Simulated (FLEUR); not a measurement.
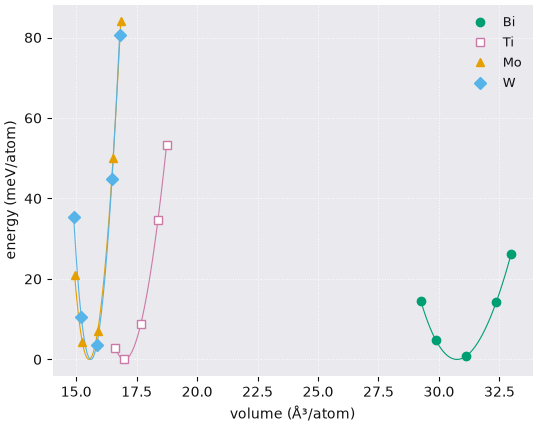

The plot gives the computed energy against volume, with one curve for each element, for Bi, Mo, Ti and W (all in space group Im-3m (No. 229)).

Computed with FLEUR MaX-R8.1 (later development tree): all-electron LAPW DFT, no spin polarisation; energies at scaled volumes of the given cell, shape and fractions fixed, counted from the fit's minimum, third-order Birch-Murnaghan fit. Level: SCAN.

occupations Fermi–Dirac; smearing width 0.05 eV; potentials all electron.

Settings that differ: Bi: k mesh 9×9×9; Ti: k mesh 11×11×11; Mo: k mesh 12×12×12; W: k mesh 12×12×12.

Order the curves by fitted equilibrium volume, smallest first.

Mo 15.529, W 15.609, Ti 16.993, Bi 30.745 Å³/atom.

Order the curves by fitted bulk modulus, smallest first.

Bi 58.5, Ti 109.7, Mo 278.2, W 323.1 GPa.

Note: spin-orbit coupling left out, heavy elements (Bi).
